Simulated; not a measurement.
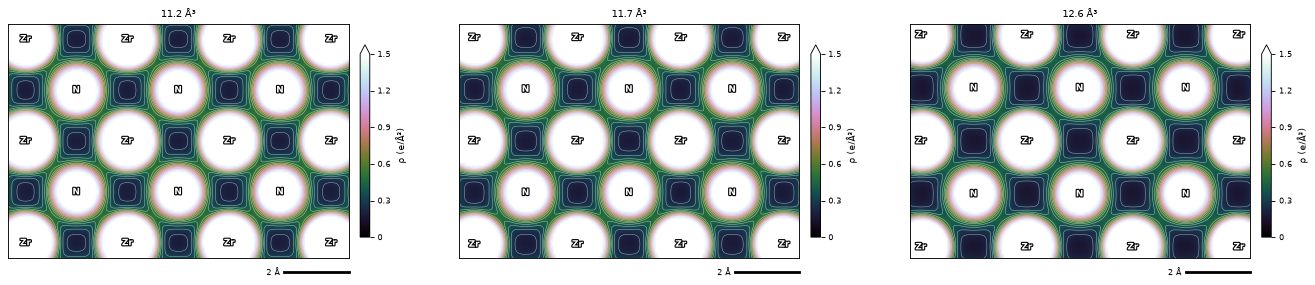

ZrN. The valence pseudo-density of cells scaled evenly to different volumes (given per atom above each panel), on the (110) plane of each (indices in the axes of the cell below), at one length scale and on one colour scale.

Computed without spin polarisation.

Theory: DFT, PBE, PAW with the program's default frozen-core files, scalar-relativistic.

In a PAW calculation such maps are meaningful between the atoms, not at the nuclei.

The largest cell:

```cif
data_structure
_symmetry_space_group_name_H-M 'P 1'
_symmetry_Int_Tables_number 1
_cell_length_a 3.2937
_cell_length_b 3.2937
_cell_length_c 3.2937
_cell_angle_alpha 60.000
_cell_angle_beta 60.000
_cell_angle_gamma 60.000
_cell_volume 25.27
loop_
_atom_site_label
_atom_site_type_symbol
_atom_site_fract_x
_atom_site_fract_y
_atom_site_fract_z
_atom_site_occupancy
Zr1 Zr 0.00000 0.00000 0.00000 1
N1 N 0.50000 0.50000 0.50000 1
```

| volume (Å³/atom) | Zr–N contact in the plane (Å) | ρ at its midpoint (e/Å³) | pressure (GPa) | 
| --- | --- | --- | --- |
| 11.21 | 2.238 | 0.509 | 23.2 | 
| 11.68 | 2.269 | 0.476 | 10.1 | 
| 11.92 | 2.284 | ? | ? | 
| 12.63 | 2.329 | 0.419 | −9.4 | 

Q: Estimate the missing row, and compare with the calculation.

A: Over the known rows ln ρ falls by 2.14 per Å of Zr–N distance (a least-squares line), which gives 0.461 e/Å³ at 2.284 Å; the calculation gives 0.461 e/Å³. For the pressure, a straight line in volume between the neighbouring rows gives 5.2 GPa; the calculation gives 4.4, lower because pressure rises ever faster on compression.

Timing: 4 timed runs behind this (inputs of 2 atoms) took 2.3 to 11 s of wall time each, on one thread of Arm Neoverse V2. Launch command: `dft run input.yaml --threads 1 --pin off --max-ram 3072MiB --backend cpu --events-out ev --progress --plain --runs-dir out`. The hosts were shared, so the times are rough. The program was a development build.
